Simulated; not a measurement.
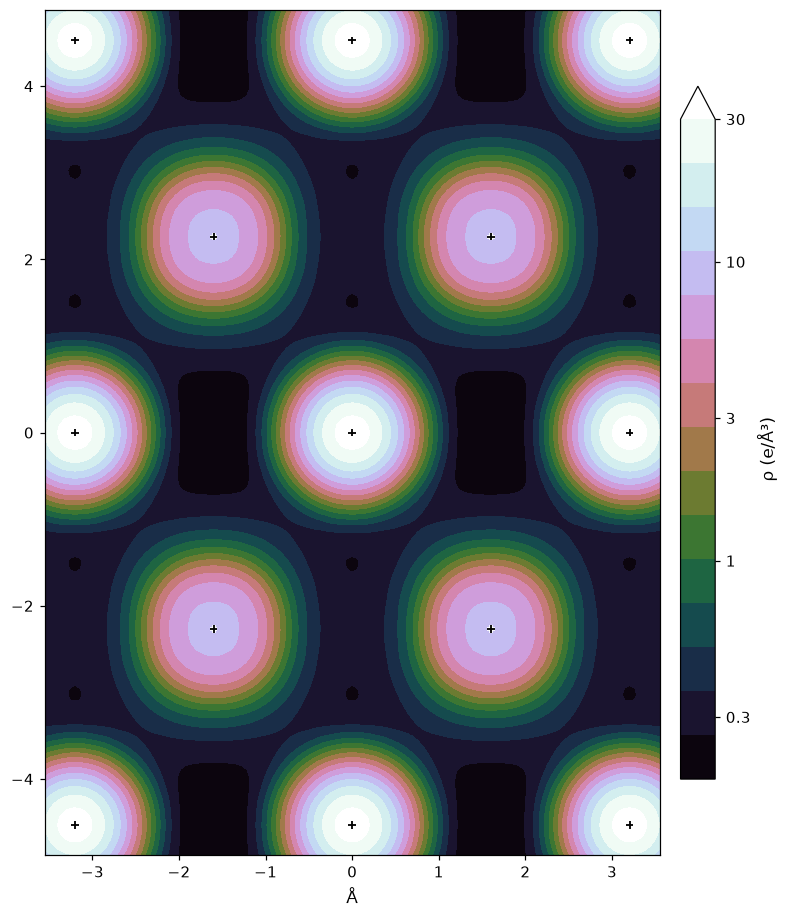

The valence electron density on a plane through atoms (crosses mark nuclei in the plane).

The calculation used DFT PBEsol, scalar-relativistic, plane waves, PAW.

Candidates:
A. Al16O23 (cell with a defect), a = 7.01 Å, b = 7.01 Å, c = 7.01 Å, α = 85.77°, β = 85.77°, γ = 85.77°. 
B. HfPRu, a = 6.11 Å, b = 6.11 Å, c = 3.58 Å, α = 90.00°, β = 90.00°, γ = 120.00°. Space group P-62m; a structure from a database of computed crystals, not necessarily the ambient phase; changed on purpose from its base cell (volume × 0.88, shape and atoms relaxed); computed pressure about 40 GPa in this cell; computed without spin polarisation.
C. HfOs, a = 3.20 Å, b = 3.20 Å, c = 3.20 Å, α = 90.00°, β = 90.00°, γ = 90.00°. Space group Pm-3m; changed on purpose from its base cell (volume × 0.98, shape and atoms relaxed); computed pressure about 5 GPa in this cell; computed without spin polarisation.

### Which system is this?

Candidate C: HfOs on the (101̄) plane of the conventional cell, which holds Hf and Os. Hf–Os (2.77 Å): the density is about 0.37 e/Å³ at the midpoint.

Wall times: PBEsol single point (2 atoms), 6.4 s on one thread of Arm Neoverse V2; PBEsol relaxation (39 atoms), 35 s on 4 threads of Arm Neoverse V1; PBEsol fixed-volume relaxation (9 atoms), 92 s on 2 threads of Arm Neoverse V2. This isn't a like-for-like benchmark. The hosts were shared, so the times are rough. The program was a development build.
